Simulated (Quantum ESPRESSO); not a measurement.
# A series of single points on CdSe

System: CdSe (P6₃mc, 4 atoms in the cell).
Method: Kohn-Sham DFT of a periodic cell, PBE, SSSP 1.3 efficiency PBE, no spin polarisation (Quantum ESPRESSO 7.5).

The 7 runs differ only in the geometry, by an even scaling of the cell at fixed fractional positions. The structure derives from an entry of the Crystallography Open Database.

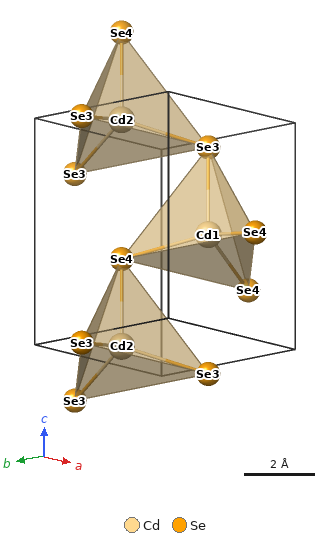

Figure 1. The structure of run 4 (polyhedral view of the cell of the calculation, seen at an oblique angle; polyhedra are completed across the faces of the cell; atoms are numbered from 1 in the order of the input).

**Input of run 4**
```
&CONTROL
  calculation = 'scf'
  prefix = 'pwscf'
  outdir = './tmp'
  pseudo_dir = './pseudo'
  tprnfor = .true.
  tstress = .true.
  disk_io = 'nowf'
/
&SYSTEM
  ibrav = 0
  nat = 4
  ntyp = 2
  ecutwfc = 60
  ecutrho = 480
  nbnd = 26
  occupations = 'smearing'
  smearing = 'fd'
  degauss = 0.00367493
/
&ELECTRONS
  conv_thr = 8d-10
  electron_maxstep = 120
  mixing_beta = 0.5
/
ATOMIC_SPECIES
Cd   112.4140 Cd.pbe-dn-rrkjus_psl.0.3.1.UPF
Se    78.9710 Se_pbe_v1.uspp.F.UPF
CELL_PARAMETERS angstrom
   4.3000000000    0.0000000000    0.0000000000
  -2.1500000000    3.7239092363    0.0000000000
   0.0000000000    0.0000000000    7.0200000000
ATOMIC_POSITIONS crystal
Cd     0.6666666667    0.3333333333    0.5000000000
Cd     0.3333333333    0.6666666667    0.0000000000
Se     0.6666666667    0.3333333333    0.8850000000
Se     0.3333333333    0.6666666667    0.3850000000
K_POINTS automatic
7 7 4 0 0 0
```

Command:
```bash
OMP_NUM_THREADS=1 pw.x -in pw.in > pw.out
```

Run 6 differs from it as follows:
```diff
-   4.3000000000    0.0000000000    0.0000000000
-  -2.1500000000    3.7239092363    0.0000000000
-   0.0000000000    0.0000000000    7.0200000000
+   4.3565854364    0.0000000000    0.0000000000
+  -2.1782927182    3.7729136617    0.0000000000
+   0.0000000000    0.0000000000    7.1123790148
```

**Results, with one run withheld**

| run | volume per atom (Å³) | free energy per atom, from the lowest run given (meV) | pressure (GPa) | gap on the mesh (eV) |
| --- | --- | --- | --- | --- |
| 1 | 26.416 | 69.34 | 7.21 | 0.81 |
| 2 | 26.978 | 46.59 | 5.66 | 0.76 |
| 3 | 27.540 | 28.96 | 4.28 | 0.72 |
| 4 | 28.102 | 15.94 | 3.05 | 0.68 |
| 5 | 28.665 | 7.05 | 1.94 | 0.64 |
| 6 | 29.227 | ? | ? | ? |
| 7 | 29.789 | 0.00 | 0.03 | 0.55 |

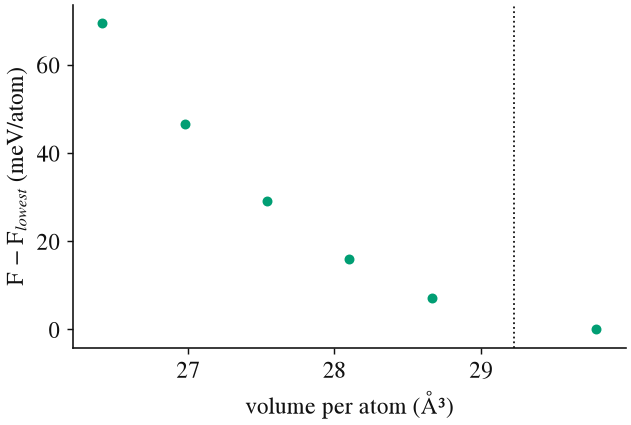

Figure 2. Free energy per atom of the runs given; the dotted line marks run 6.

Estimate the energy of run 6 from the others.

A cubic polynomial in V^(−2/3) (the Birch–Murnaghan form), fitted to the 6 runs given, misses them by at most 0.01 meV per atom. With x = V^(−2/3) − 0.10876 Å⁻², it reads F = 20.565 + 8580.4 x + 9.0874e+05 x² + 2.9908e+06 x³ (meV per atom). At run 6 it gives 1.86 meV per atom, and the run itself gives 1.86. The slope of the fit gives a pressure −dF/dV of 0.99 GPa there, and the run prints 0.94 GPa. The fit has no minimum inside this range. The gap on the mesh goes, without turning, from 0.81 eV in run 1 to 0.55 eV in run 7; run 6 has 0.60 eV. These are gaps of this functional on this mesh, which can miss the band edges; they aren't the measured gap.

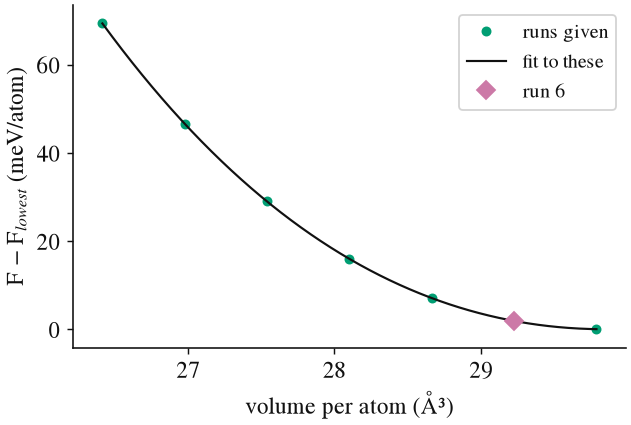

Figure 3. The fit and the withheld run.

**Some lines of the output (run 6)**
```
[...]
     number of k points=    24  Fermi-Dirac smearing, width (Ry)=  0.0037
     total energy              =    -331.85500791 Ry
     total energy              =    -331.87943448 Ry
     total energy              =    -331.88065886 Ry
     total energy              =    -331.88084952 Ry
     total energy              =    -331.88089049 Ry
     total energy              =    -331.88090856 Ry
     total energy              =    -331.88090901 Ry
     total energy              =    -331.88090907 Ry
     the Fermi energy is     5.0078 ev
!    total energy              =    -331.88090907 Ry
     The total energy is F=E-TS. E is the sum of the following terms:
     Computing stress (Cartesian axis) and pressure
          total   stress  (Ry/bohr**3)                   (kbar)     P=        9.38
```

Timing: 7 timed runs behind this (PBE single point; inputs of 4 atoms) took 99 s to 2 min of wall time each (median 1.9 min), on one thread of Arm Neoverse V1. The hosts were shared with other jobs.
